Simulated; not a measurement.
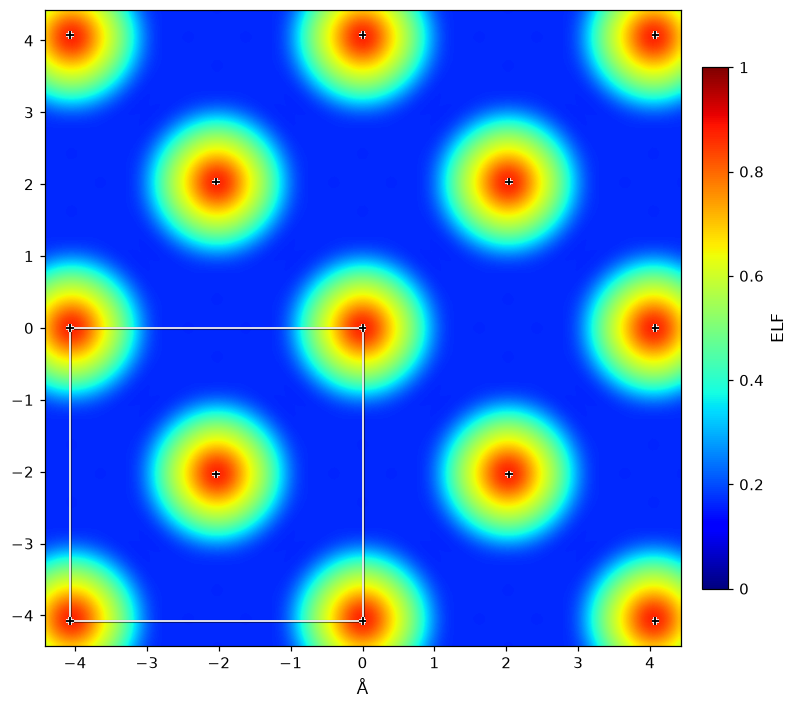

The electron localisation function on a plane through atoms (crosses mark nuclei in the plane).

All numbers below come from an electronic-structure code, DFT PBE+D3(BJ), scalar-relativistic, plane waves, PAW.

Candidates:
A. Ag, a = 4.07 Å, b = 4.07 Å, c = 4.07 Å, α = 90.00°, β = 90.00°, γ = 90.00°. Space group Fm-3m; computed without spin polarisation.
B. ZrSiIr, a = 6.51 Å, b = 3.94 Å, c = 7.37 Å, α = 90.00°, β = 90.00°, γ = 90.00°. Space group Pnma; a cell that goes back to a database of computed crystals (as listed there, or changed since), not necessarily the ambient phase; computed without spin polarisation.

Which candidate gave the map?

Candidate A: Ag on the (100) plane of the conventional cell, which holds Ag. Ag–Ag (2.88 Å): the ELF is about 0.15 at the midpoint: no shared electron pair shows on this line.

Timing: of two timed runs behind this (PBE+D3(BJ) cell relaxation), the shorter took 2.3 s of wall time and the longer 56 s, on 4 threads of AMD EPYC 9R45 (Zen 5) or Intel Xeon Platinum 8488C (Sapphire Rapids). The hosts were shared, and the program was a development build.
